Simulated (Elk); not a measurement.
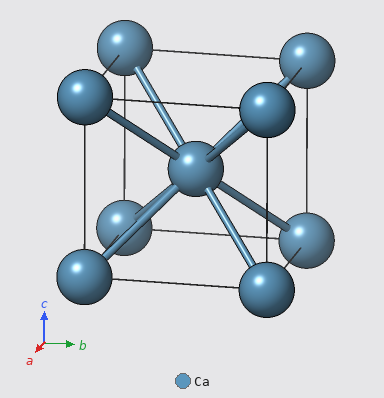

An orthographic ball-and-stick view of the structure, slightly off an axis. Lines trace the edges of the drawn cell (a repeat of the simulation cell).

The bonds drawn are Ca–Ca up to 4.28 Å (cut-off distances).

What is the cell content?

Answer. 2 (calcium), counting shared atoms by their share.

What is the coordination of Ca?

Answer. Each Ca has eight Ca in a cubic arrangement.

Describe the bonded network.

Answer. The bonds build a three-dimensional framework.

Identify the parent structure behind the distortion.

Answer. Strictly the space group is R-3m (No. 166, within 0.01 Å). It is a distorted form of a body-centred cubic structure, space group Im-3m (No. 229) within 0.25 Å: body-centred cubic (W type).

The structure comes from a measured structure from the Crystallography Open Database. The cell was then strained or its atoms displaced on purpose. A calculation with Elk used it as input.

Run time: the Elk run behind this took 28 s of wall time on one thread (processor not recorded).
